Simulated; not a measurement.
Run report: TaSi2, geometry relaxation (part 1 of 2)

TaSi2 (P6₄22, 9 atoms in the cell), computed with DFT r2SCAN, scalar-relativistic, plane waves, PAW, no spin polarisation.

The structure derives from an entry of the Crystallography Open Database. It belongs to a series of runs on one base structure; here: structure reported for this formula (P6_422, No. 181). Figures and captions count atoms from 1; the log counts them from 0 in places.

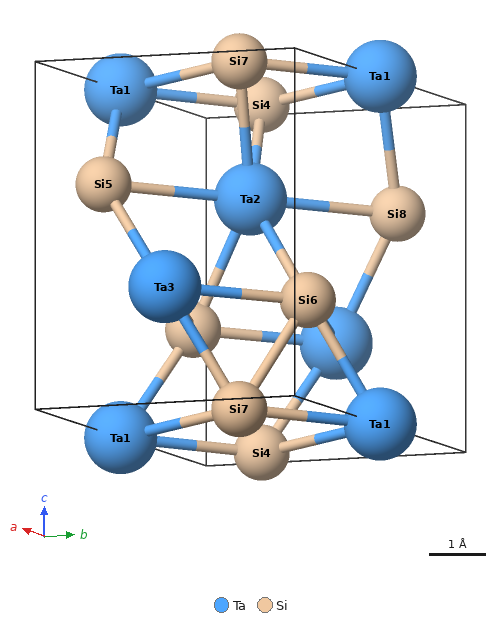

**Figure 1.** The structure as given in the input (ball-and-stick view of the cell of the calculation, seen at an oblique angle; atoms are numbered from 1 in the order of the input).

## Summary

```csv
quantity,value
outcome,converged
space group (tolerance 0.01 Å),P6₄22 (181)
electrons treated,63
free energy,−33671.4966 eV
Fermi energy,15.271 eV
gap on the k-point mesh,none (metallic)
pressure,−0.02 GPa
final volume,129.70 Å³
largest force (length of the vector) at the end,0.002 eV/Å
final cell,"a = 4.780 Å, b = 4.780 Å, c = 6.555 Å, α = 90.00°, β = 90.00°, γ = 120.00°"
hardware,"1 thread of AMD EPYC (Zen 5), 32 GiB of memory available, shared host"
wall time,86 s
peak memory,0.88 GiB
```

## Notes

Spin–orbit coupling is left out, which matters for Ta.

## Input file
```yaml
crystal:
  lattice:
    - [4.7839004637, 0.0, 0.0]
    - [-2.3919502318, 4.1429793307, 0.0]
    - [0.0, 0.0, 6.57]
  atoms:
    - { symbol: Ta, position: [0.5, 0.0, 0.0] }
    - { symbol: Ta, position: [0.5, 0.5, 0.6666666667] }
    - { symbol: Ta, position: [0.0, 0.5, 0.3333333333] }
    - { symbol: Si, position: [0.15897, 0.31794, 0.0] }
    - { symbol: Si, position: [0.84103, 0.15897, 0.6666666667] }
    - { symbol: Si, position: [0.68206, 0.84103, 0.3333333333] }
    - { symbol: Si, position: [0.84103, 0.68206, 0.0] }
    - { symbol: Si, position: [0.15897, 0.84103, 0.6666666667] }
    - { symbol: Si, position: [0.31794, 0.15897, 0.3333333333] }
basis:
  ecutwfc: 500
kpoints:
  mp_grid: { grid: [12, 12, 6] }
hamiltonian:
  xc: r2scan
scf:
  occupations: { method: gaussian, width: 0.1 }
output:
  forces: true
  stress: true
  eigenvalues: true
relax:
  adjacent_minimum: "off"
  f_tol: 0.01
  max_steps: 80
  cell: { stress_tol: 0.05 }
```

Launched with:
```bash
dft run input.yaml --threads 1 --pin off --max-ram 3072MiB --backend cpu --events-out ev --progress --plain --runs-dir out
```

## Log
```
Engine: dft, x86_64-unknown-linux-gnu
Pseudopotentials: kind: paw
Pseudopotential: Ta, paw, valence charge 13, recommended cutoff 500 eV (meta_gga), Ta.paw
Pseudopotential: Si, paw, valence charge 4, recommended cutoff 500 eV (meta_gga), Si.paw
Functional definition: r2SCAN
  parameter k0 = 0.174
  parameter k1 = 0.065
  parameter a1 = 4.9479
  exchange = r2scan_x(k0 = k0, k1 = k1, a1 = a1)
  correlation = r2scan_c
Crystal: 9 atoms, lattice volume = 130.215 Å³
Basis set: ecut = 500 eV, 3281 PW (Γ), exchange–correlation on 144×144×192 points (64 copies of the dense FFT grid, shifted against one another)
Bands: 41, of which v1, the nominal top of the filled ones, is band 32 counted from 1 (31 counted from 0)
Symmetry: 12 space group operations
Space group: P6422 (ITA 181), of the structure as read, at distance tolerance 5.1e-5 Å
k-points: 76 of 864 (time reversal used)
Non-local potential: Ta, projectors of the file, l = 0: 3, l = 1: 2, l = 2: 2, l = 3: 1
Non-local potential: Si, projectors of the file, l = 0: 2, l = 1: 2, l = 2: 2
PAW form: soft (Blöchl's): semilocal exchange-correlation on the pseudo side does not see the compensation charge
PAW frozen core: Ta, regenerated for the run's functional (the file was generated under x = pbe(κ = 0.804, μ = 0.2195149727645171), c = pbe(β = 0.06672455060314922))
PAW frozen core: Si, regenerated for the run's functional (the file was generated under x = pbe(κ = 0.804, μ = 0.2195149727645171), c = pbe(β = 0.06672455060314922))
PAW one-centre angular grid: Ta, 590 points (default); XC on 160 Gauss nodes
PAW one-centre angular grid: Si, 302 points (default); XC on 160 Gauss nodes
Initial density: superposition of atomic densities (neutral atoms: chi_scale 0, normalization atom), corrected by the library's trained network
Initial wavefunctions: pseudopotential atomic-orbital guess
Functional: x = r2scan, c = r2scan; τ floored in thin density (d = 2e-4 eV/Å³)
SCF iter   1: F=—  HF=-33671.334564 eV  |F-HF|=—  |Δ(HF+E_count)|=         —  Δρ=8.19e-3  dr2=1.19e-1  dr2_τ=1.15e-1  ethr=1.77e-3  ⟨swp⟩=7.0  Hψ=14787  notcnv=0
preconditioner: auto → Kerker (q_TF=auto, 2.417 Å⁻¹)  [metal: Δε(μ)=0.022 eV  Ē_g=7.800 eV  σ=0.100 eV  W_gap=0.12  n_scr=22 (ndim 8)  ℏωp=20.3 eV  f_vac=0.000  D(μ)=3.17/eV (n_scr^D=22)]
SCF iter   2: F=—  HF=-33671.487173 eV  |F-HF|=—  |Δ(HF+E_count)|=   1.53e-1  Δρ=4.38e-3  dr2=1.87e-2  dr2_τ=1.53e-3  ethr=1.90e-4  ⟨swp⟩=2.0  Hψ=5693  notcnv=0  defer=235
SCF iter   3: F=—  HF=-33671.493222 eV  |F-HF|=—  |Δ(HF+E_count)|=   6.05e-3  Δρ=1.67e-3  dr2=2.64e-3  dr2_τ=2.51e-4  ethr=2.96e-5  ⟨swp⟩=2.0  Hψ=4336  notcnv=0  defer=235
SCF iter   4: F=—  HF=-33671.493828 eV  |F-HF|=—  |Δ(HF+E_count)|=   6.06e-4  Δρ=1.98e-4  dr2=5.31e-5  dr2_τ=3.19e-6  ethr=4.19e-6  ⟨swp⟩=2.0  Hψ=4364  notcnv=0  defer=235
SCF iter   5: F=—  HF=-33671.493853 eV  |F-HF|=—  |Δ(HF+E_count)|=   2.45e-5  Δρ=4.20e-5  dr2=2.56e-6  dr2_τ=1.52e-7  ethr=8.42e-8  ⟨swp⟩=2.0  Hψ=4370  notcnv=0  defer=235
SCF iter   6: F=—  HF=-33671.493856 eV  |F-HF|=—  |Δ(HF+E_count)|=   3.38e-6  Δρ=1.26e-5  dr2=3.04e-7  dr2_τ=2.37e-8  ethr=4.06e-9  ⟨swp⟩=2.0  Hψ=4382  notcnv=0  defer=235
SCF iter   7: F=-33671.493856 eV  HF=-33671.493856 eV  |F-HF|=4.48e-9  |Δ(HF+E_count)|=   1.63e-7  Δρ=3.51e-6  dr2=1.86e-8  dr2_τ=1.03e-9  ethr=1.59e-10  ⟨swp⟩=11.9  Hψ=14841  notcnv=0
SCF 1 converged in 7 iterations: F = -33671.493856 eV  dr2 = 1.86e-8
  greatest PAW one-centre occupation: 0.998 electrons in one spin orbital (limit 2), on the Ta atom at site 0 (counted from 0), in its partial waves of l = 0
relax step   1: F+E_penalty+E_count = -33671.49385640 eV  Δ(F+E_penalty+E_count) = +0.000e0 eV  max|allowed force component| = 7.268e-2 eV/Å  Δτ_max = 0.0000 Å  P = -0.836 GPa  Ω = 130.215 Å³  (7 SCF iters, dr2 threshold 1.00e-7 eV, accepted)
Crystal: 9 atoms, lattice volume = 129.444 Å³
Basis set: ecut = 500 eV, 3269 PW (Γ), exchange–correlation on 144×144×192 points (64 copies of the dense FFT grid, shifted against one another)
Initial density: handed on by an earlier stage of this run
Initial wavefunctions: those handed on with the density
iter 1 solved again at ethr=8.15e-7 eV; its pass at ethr=3.10e-3 eV (dr2=5.14e-4 eV) is discarded
SCF iter   1: F=—  HF=-33671.494528 eV  |F-HF|=—  |Δ(HF+E_count)|=         —  Δρ=4.80e-4  dr2=5.69e-4  dr2_τ=1.57e-3  ethr=8.15e-7  ⟨swp⟩=2.2  Hψ=14105  notcnv=0
preconditioner: auto → Kerker (q_TF=auto, 2.420 Å⁻¹)  [metal: Δε(μ)=0.016 eV  Ē_g=7.867 eV  σ=0.100 eV  W_gap=0.09  n_scr=22 (ndim 8)  ℏωp=20.4 eV  f_vac=0.000  D(μ)=3.00/eV (n_scr^D=22)]
SCF iter   2: F=—  HF=-33671.496438 eV  |F-HF|=—  |Δ(HF+E_count)|=   1.91e-3  Δρ=2.35e-4  dr2=8.34e-5  dr2_τ=1.14e-5  ethr=8.15e-7  ⟨swp⟩=2.0  Hψ=5290  notcnv=0
SCF iter   3: F=—  HF=-33671.496447 eV  |F-HF|=—  |Δ(HF+E_count)|=   8.72e-6  Δρ=1.27e-4  dr2=2.62e-5  dr2_τ=8.03e-7  ethr=1.32e-7  ⟨swp⟩=2.2  Hψ=4467  notcnv=0
SCF iter   4: F=-33671.496449 eV  HF=-33671.496449 eV  |F-HF|=2.05e-7  |Δ(HF+E_count)|=   1.64e-6  Δρ=1.61e-5  dr2=3.91e-7  dr2_τ=7.47e-9  ethr=1.43e-9  ⟨swp⟩=5.3  Hψ=15860  notcnv=0
SCF 2 converged in 4 iterations: F = -33671.496449 eV  dr2 = 3.91e-7
  greatest PAW one-centre occupation: 0.998 electrons in one spin orbital (limit 2), on the Ta atom at site 2 (counted from 0), in its partial waves of l = 0
relax step   2: F+E_penalty+E_count = -33671.49644882 eV  Δ(F+E_penalty+E_count) = -2.592e-3 eV  max|allowed force component| = 1.327e-2 eV/Å  Δτ_max = 0.0045 Å  P = +0.357 GPa  Ω = 129.444 Å³  energy of the carried Pulay correction = +1.330e-4 eV  (4 SCF iters, dr2 threshold 9.00e-7 eV, accepted)
Crystal: 9 atoms, lattice volume = 129.699 Å³
iter 1 solved again at ethr=1.53e-7 eV; its pass at ethr=3.10e-3 eV (dr2=9.67e-5 eV) is discarded
SCF iter   1: F=—  HF=-33671.496502 eV  |F-HF|=—  |Δ(HF+E_count)|=         —  Δρ=1.96e-4  dr2=1.06e-4  dr2_τ=1.88e-4  ethr=1.53e-7  ⟨swp⟩=2.0  Hψ=14088  notcnv=0
preconditioner: auto → Kerker (q_TF=auto, 2.419 Å⁻¹)  [metal: Δε(μ)=0.008 eV  Ē_g=7.859 eV  σ=0.100 eV  W_gap=0.04  n_scr=22 (ndim 8)  ℏωp=20.4 eV  f_vac=0.000  D(μ)=2.99/eV (n_scr^D=22)]
SCF iter   2: F=—  HF=-33671.496708 eV  |F-HF|=—  |Δ(HF+E_count)|=   2.07e-4  Δρ=6.58e-5  dr2=5.79e-6  dr2_τ=2.00e-6  ethr=1.53e-7  ⟨swp⟩=2.4  Hψ=5258  notcnv=0
SCF iter   3: F=—  HF=-33671.496709 eV  |F-HF|=—  |Δ(HF+E_count)|=   8.97e-7  Δρ=3.45e-5  dr2=1.57e-6  dr2_τ=6.66e-8  ethr=5.05e-10  ⟨swp⟩=7.6  Hψ=14850  notcnv=0
SCF iter   4: F=-33671.496710 eV  HF=-33671.496710 eV  |F-HF|=3.59e-9  |Δ(HF+E_count)|=   1.47e-7  Δρ=5.15e-6  dr2=3.69e-8  dr2_τ=3.79e-9  ethr=5.05e-10  ⟨swp⟩=3.0  Hψ=11725  notcnv=0
SCF 3 converged in 4 iterations: F = -33671.496710 eV  dr2 = 3.69e-8
relax step   3: F+E_penalty+E_count = -33671.49670954 eV  Δ(F+E_penalty+E_count) = -2.607e-4 eV  max|allowed force component| = 1.961e-3 eV/Å  Δτ_max = 0.0012 Å  P = -0.019 GPa  Ω = 129.699 Å³  energy of the carried Pulay correction = +8.895e-5 eV  (4 SCF iters, dr2 threshold 3.18e-7 eV, accepted)
Initial wavefunctions: pseudopotential atomic-orbital guess (no wavefunctions were taken with the density)
iter 1 solved again at ethr=3.78e-7 eV; its pass at ethr=3.10e-3 eV (dr2=2.38e-4 eV) is discarded
SCF iter   1: F=—  HF=-33671.496625 eV  |F-HF|=—  |Δ(HF+E_count)|=         —  Δρ=8.21e-6  dr2=4.64e-8  dr2_τ=4.47e-8  ethr=3.78e-7  ⟨swp⟩=3.0  Hψ=22303  notcnv=0
eigensolver tolerance schedule: the retry pair's looser diagonalisation over-reported the residual by 5140.12 of it (diagonalisation noise at 1.68 of the residual, at the tolerance the schedule requests for it); recorded, not acted on — ethr = c·dr2/N_el stays at c = 1.0e-1
preconditioner: auto → Kerker (q_TF=auto, 2.419 Å⁻¹)  [metal: Δε(μ)=0.008 eV  Ē_g=7.858 eV  σ=0.100 eV  W_gap=0.05  n_scr=22 (ndim 8)  ℏωp=20.4 eV  f_vac=0.000  D(μ)=2.99/eV (n_scr^D=22)]
SCF iter   2: F=—  HF=-33671.496624 eV  |F-HF|=—  |Δ(HF+E_count)|=   7.76e-7  Δρ=4.68e-6  dr2=1.62e-8  dr2_τ=3.81e-9  ethr=7.36e-11  ⟨swp⟩=3.0  Hψ=6828  notcnv=0
SCF iter   3: F=—  HF=-33671.496624 eV  |F-HF|=—  |Δ(HF+E_count)|=   1.14e-8  Δρ=1.15e-6  dr2=1.94e-9  dr2_τ=2.49e-10  ethr=2.58e-11  ⟨swp⟩=2.0  Hψ=4569  notcnv=0
SCF iter   4: F=—  HF=-33671.496624 eV  |F-HF|=—  |Δ(HF+E_count)|=   1.70e-9  Δρ=3.79e-7  dr2=1.17e-10  dr2_τ=9.86e-12  ethr=3.08e-12  ⟨swp⟩=2.0  Hψ=4604  notcnv=0
SCF iter   5: F=-33671.496624 eV  HF=-33671.496624 eV  |F-HF|=3.64e-11  |Δ(HF+E_count)|=  1.89e-10  Δρ=7.21e-8  dr2=8.90e-12  dr2_τ=6.07e-13  ethr=1.00e-12  ⟨swp⟩=7.0  Hψ=12146  notcnv=0
SCF 4 converged in 5 iterations: F = -33671.496624 eV  dr2 = 8.90e-12
relax step   4: F+E_penalty+E_count = -33671.49662380 eV  Δ(F+E_penalty+E_count) = +8.574e-5 eV  max|allowed force component| = 1.913e-3 eV/Å  Δτ_max = 0.0000 Å  P = -0.019 GPa  Ω = 129.699 Å³  stress off target by 3.30e-2 GPa  SCF on the basis re-selected at this cell (its energy is not comparable with the rows above)  (5 SCF iters)
```

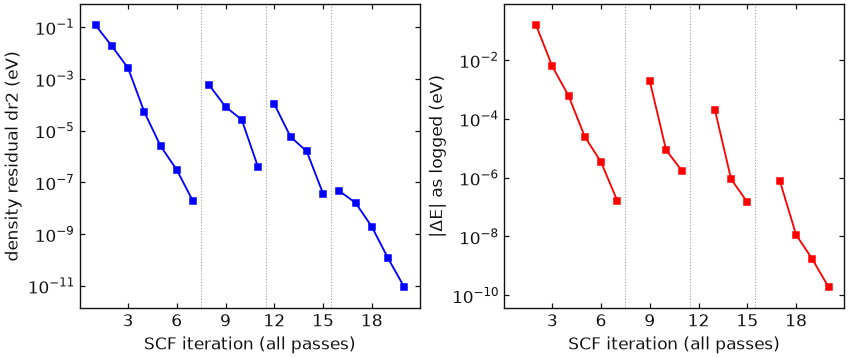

**Figure 2.** Convergence of the self-consistent field: density residual dr2 and size of the energy change against the SCF iteration. The dotted lines part the SCF passes of the relaxation: geometry steps, rejected trials and re-solves on a re-selected basis. The passes take 7, 4, 4 and 5 iterations.
